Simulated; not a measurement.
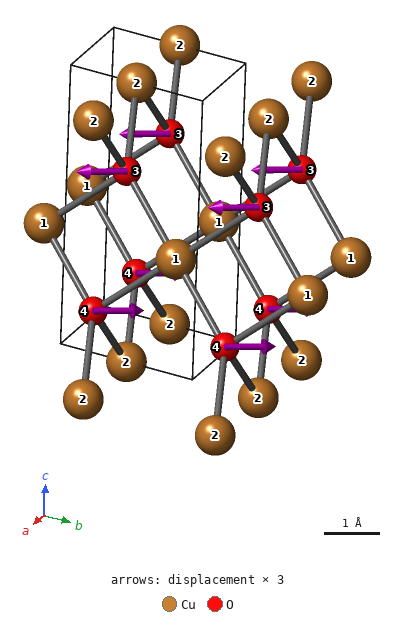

This is a relaxation of a crystal of CuO (set up in C2/c). The starting structure is drawn; purple arrows show the displacements (the part carried along by the change of the cell is left out), 3 times their true length.

The picture is a ball-and-stick view of the cell of the calculation, repeated 2 × 2 × 1 with one cell outlined, seen slightly off an axis.

The run lets cell and atoms move.

These are results of Kohn-Sham DFT of a periodic cell, PBEsol, built-in PAW, not measurements.

Input file:
```yaml
crystal:
  lattice:
    - [2.34185, -1.7113, 0.0]
    - [2.34185, 1.7113, 0.0]
    - [-0.8500274268, 0.0, 5.0578693947]
  atoms:
    - { symbol: Cu, position: [0.5, 0.0, 0.5] }
    - { symbol: Cu, position: [0.0, 0.5, 0.0] }
    - { symbol: O, position: [0.4184, 0.5816, 0.75] }
    - { symbol: O, position: [0.5816, 0.4184, 0.25] }
hamiltonian:
  xc: pbesol
  pseudopotentials: { kind: paw }
kpoints:
  mp_grid: { grid: [10, 10, 5] }
scf:
  occupations: { method: fermi_dirac, width: 0.05 }
output:
  forces: true
  stress: true
relax:
  f_tol: 0.01
  max_steps: 40
  cell: { stress_tol: 0.05 }
```

Launched with:
```bash
dft run input.yaml --threads 2 --pin off --max-ram 5120MiB --backend cpu --events-out ev --progress --plain --runs-dir out
```

> Which element moves most?

Oxygen: up to 0.33 Å, against 0.00 Å for copper.

> Describe the change and its energy.

The largest moves relative to the cell, 0.33 Å, are those of O3 and O4. O3 goes along [1 −1 0]. Cu stays in place. The drawn cell changes as follows: a = b 2.900 → 2.895 Å (−0.2 %), c 5.129 → 5.090 Å (−0.8 %), α 97.7° → 90.0°, β 97.7° → 90.0°, γ 72.3° → 89.8°; the volume changes by +5.2 %. Near-neighbour distances that change, for instance: Cu1–O3 1.961 → 1.927 Å. Bond angles that change, for instance: Cu1–O3–Cu2 145.8° → 116.0°, Cu1–O3–Cu2 104.0° → 115.7°, Cu1–O3–Cu2 108.8° → 115.9°. The space group (tolerance 0.01 Å) goes from C2/c (No. 15) to Cccm (No. 66). After 15 accepted moves (21 points after the start) the energy has fallen by 37.4 meV per atom. The largest force component goes from 0.36 to under 0.0001 eV/Å. Pressure: −2.72 GPa at the start and 0.00 GPa at the end. The line search rejected the trial step at point 4 of the run, counted from 0. At 5 points the geometry stayed and the basis and grid were re-selected for the new cell (energy shift of 7.4 meV per atom at most each time). The run took 28 s on 2 threads of AMD EPYC 9R45 96-Core Processor (Zen 5), with other jobs on the host, peak memory 0.51 GiB.
